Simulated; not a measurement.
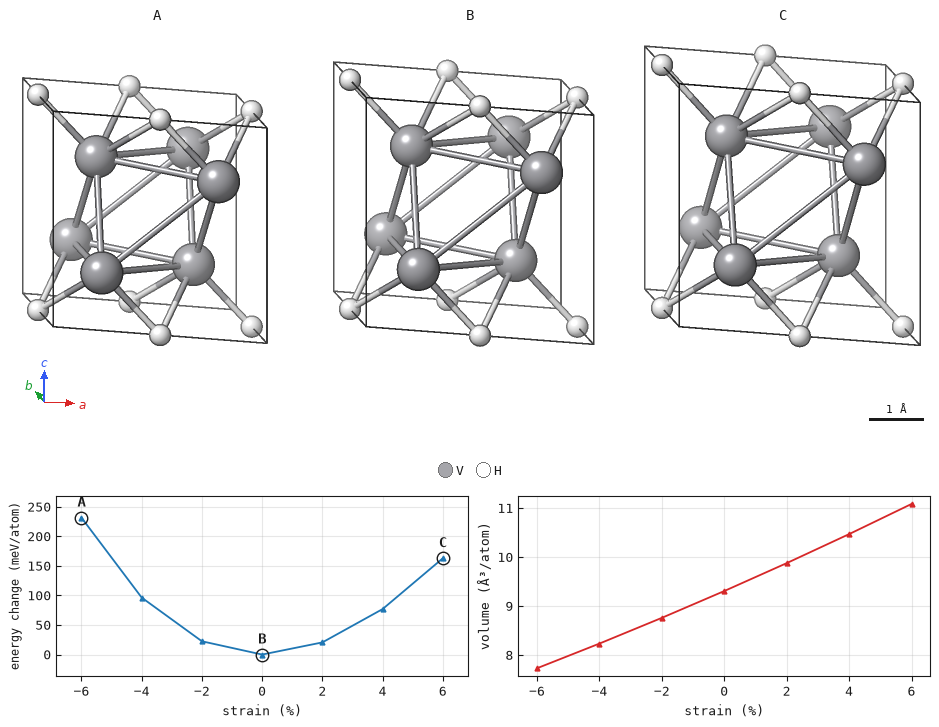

Members of a series of calculations on solid V₂H (set up in C2/m), marked on the first curve. Style: ball-and-stick. Shown: the cell of the calculation, slightly off an axis.

Computed with DFT PBEsol, scalar-relativistic, plane waves, PAW. Settings: plane-wave cutoff 420 eV; k-point mesh 8 × 12 × 8; occupations gaussian; smearing width 0.1 eV; no spin polarisation.

> Which kind of strain is it, and how does the structure respond?

Equal strain along all axes, cell held, atoms relaxed. A (strain −6.0 %): energy change 232 meV/atom, volume 7.73 Å³ per atom. B (strain 0.0 %): energy change 0.0 meV/atom, volume 9.31 Å³ per atom. C (strain 6.0 %): energy change 163 meV/atom, volume 11.09 Å³ per atom. The rest compares A with C. The drawn cell changes as follows: a 4.116 → 4.642 Å (+12.8 %), b 2.744 → 3.095 Å (+12.8 %), c 4.140 → 4.668 Å (+12.8 %); the volume changes by +43.4 %. Some distances before and after: V–V 2.710 → 3.115 Å, V–V 2.631 → 2.995 Å, V–V 2.744 → 3.095 Å.

Wall time of the runs with 6 atoms in the input, where recorded: PBEsol single point, 15 s; PBEsol relaxation (6 runs), 30 to 81 s each. They ran on one thread (processor not recorded). The times give a sense of scale, and aren't a controlled comparison. The program was a development build.
